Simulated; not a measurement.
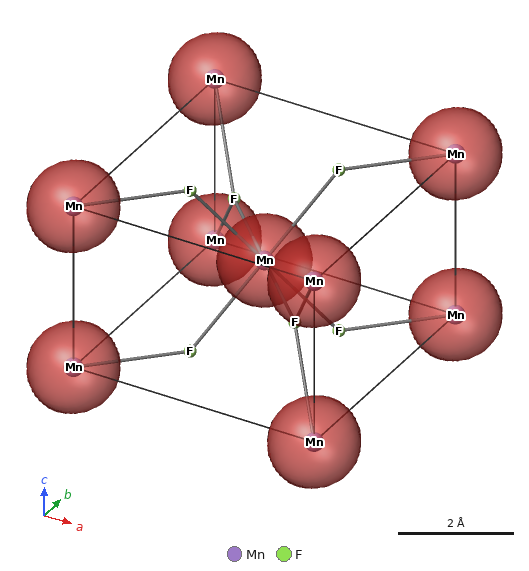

Figure. MnF2. Isosurface of the spin density (up minus down) at +0.4 e/Å³ (red), seen at an oblique angle. Sticks mark near contacts.

Space group P4₂/mnm; computed pressure about 4 GPa in this cell; spin-polarised.

Method: DFT, PBE, PAW, plane waves, scalar-relativistic.

In a PAW calculation such maps are meaningful between the atoms, not at the nuclei.

```cif
data_structure
_symmetry_space_group_name_H-M 'P 1'
_symmetry_Int_Tables_number 1
_cell_length_a 4.8738
_cell_length_b 4.8738
_cell_length_c 3.3107
_cell_angle_alpha 90.000
_cell_angle_beta 90.000
_cell_angle_gamma 90.000
_cell_volume 78.64
loop_
_atom_site_label
_atom_site_type_symbol
_atom_site_fract_x
_atom_site_fract_y
_atom_site_fract_z
_atom_site_occupancy
Mn1 Mn 0.00000 0.00000 0.00000 1
Mn2 Mn 0.50000 0.50000 0.50000 1
F1 F 0.30530 0.30530 0.00000 1
F2 F 0.19470 0.80530 0.50000 1
F3 F 0.69470 0.69470 0.00000 1
F4 F 0.80530 0.19470 0.50000 1
```

Q: Describe the spin distribution.

A: The largest spin moments sit on Mn: +4.2 μB (×2) in one cell of 6 atoms, with smaller moments on other sites: F (up to +0.10 μB): parallel main moments (a ferromagnetic arrangement) in this solution. The cell of the calculation (6 atoms) carries 10.0 μB of net spin moment.

The run behind this (6 atoms in its input) needed 8.9 s of wall time on 2 threads of Arm Neoverse V2, with a peak memory of 0.41 GiB. Launch command: `dft run input.yaml --threads 2 --pin off --max-ram 5120MiB --backend cpu --events-out ev --progress --plain --runs-dir out`. The host was shared, so the time is rough. The program was a development build.
